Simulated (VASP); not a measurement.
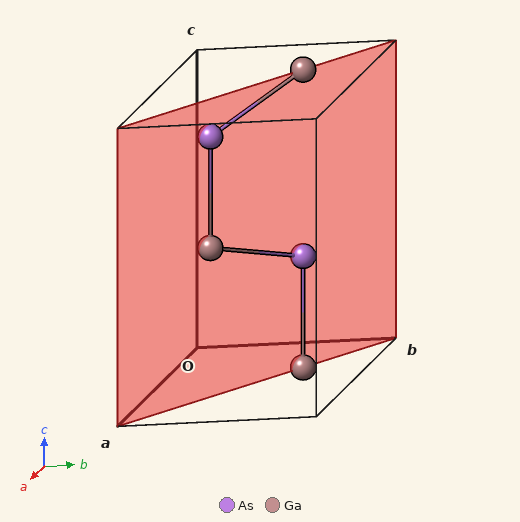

Crystal: GaAs, the end point of a relaxation with VASP Kohn-Sham DFT of a periodic cell, PBE with D3(BJ), VASP PAW PBE potentials, recommended in VASP 6.6.1. Every member of one family of equally spaced planes, hx + ky + lz = a whole number, that cuts the unit cell is shaded (one member passes through the origin O, touching the cell only at an edge or corner). Geometry calculated from the standardised cell; symmetry tolerance 0.002 Å.

a = 4.003 Å, b = 4.003 Å, c = 6.600 Å, α = 90.00°, β = 90.00°, γ = 120.00°.

### Index the planes.

(1 1 0), in four indices (1 1 −2 0); the opposite sign names the same planes. The member next to the origin meets the axes a at 1, b at 1, c never.

### What is the spacing?

d = 2.002 Å.

### Which atoms of the cell lie in these planes (within 0.03 Å)?

all 2 As, all 2 Ga.

The PBE+D3(BJ) cell relaxation behind this (4 atoms in its input) took 2.7 min of wall time on one MPI rank of Intel Xeon Platinum 8488C (Sapphire Rapids). The command was `mpirun -np 1 vasp_std > vasp.out`. The host was shared with other jobs.
